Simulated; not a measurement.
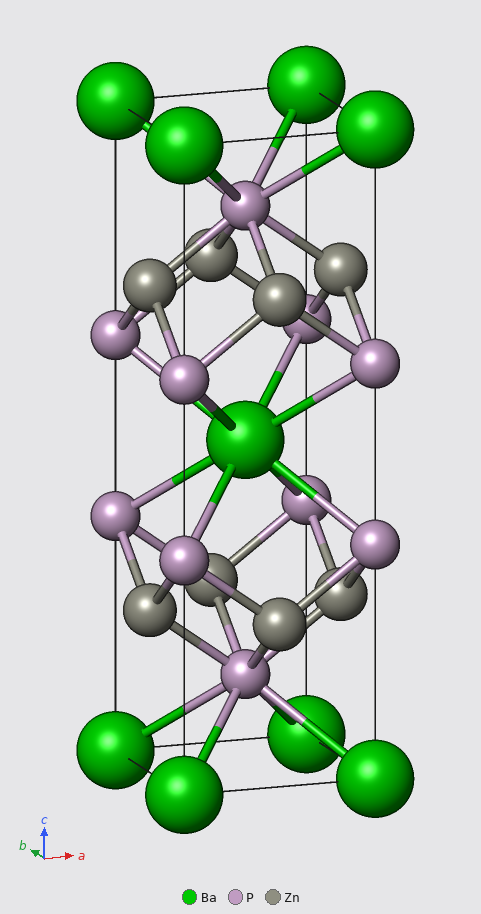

We look at a ball-and-stick model of the crystal slightly off an axis. The conventional unit cell is drawn as a box. Cell: a = 4.04 Å, b = 4.04 Å, c = 13.28 Å, α = 90.00°, β = 90.00°, γ = 90.00°.

The picture shows a structure as deposited in the Crystallography Open Database, scaled to 101.3 % of the listed volume; the geometry isn't optimised. It was run through an electronic-structure code as a DFT input.

**What structure is drawn here?**

Its composition is BaZn$_{2}$P$_{2}$. Space group: I4/mmm (No. 139). Lattice: body-centred tetragonal. This arrangement goes by the name ThCr₂Si₂ type. It has 10 atoms to the cell (2 Ba, 4 Zn, 4 P). About every Ba there are eight P in a cubic arrangement at about 3.4 Å. P is linked to four Ba and four Zn (about 3.4 Å to Ba, 2.5 Å to Zn). Around each Zn lie four P in a tetrahedral arrangement at about 2.5 Å. With all bonds counted the structure is a three-dimensional framework. Leaving out the bonds to Ba, what remains is ZnP layers parallel to (001).

Computational set-up: DFT, PAW plane waves, HSE06, wavefunction cutoff 420 eV, k-points about 0.54 Å⁻¹ apart, cold smearing of 0.034 eV, no spin polarisation.

**How large a gap does the method give, if there is one?**

A semiconductor at this level, with a gap of 0.57 eV on the k-mesh.

**State the Bader charges by element.**

Ba +1.41 e; Zn +0.66 e; P -1.37 e.

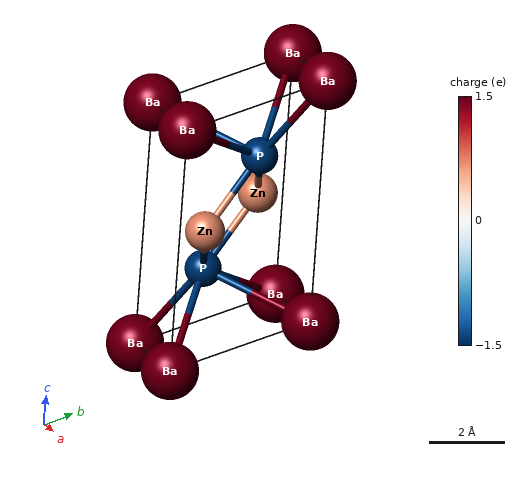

The atoms coloured by those charges. The run's cell of 5 atoms is drawn, so axes and origin can differ from the first picture.

**Does the calculation find this structure at rest?**

No. The largest force is 0.11 eV/Å, on P. The pressure is -0.6 GPa, so the cell would contract. The stress isn't hydrostatic: its largest component is 1.1 GPa in size.

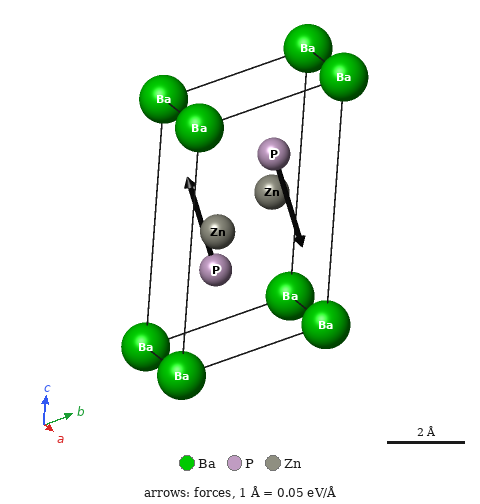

The forces as arrows. The run's cell of 5 atoms is drawn, so axes and origin can differ from the first picture.

Cost: the run behind this (5 atoms in its input) took 31 s of wall time on 2 threads (processor not recorded). The program was a development build.
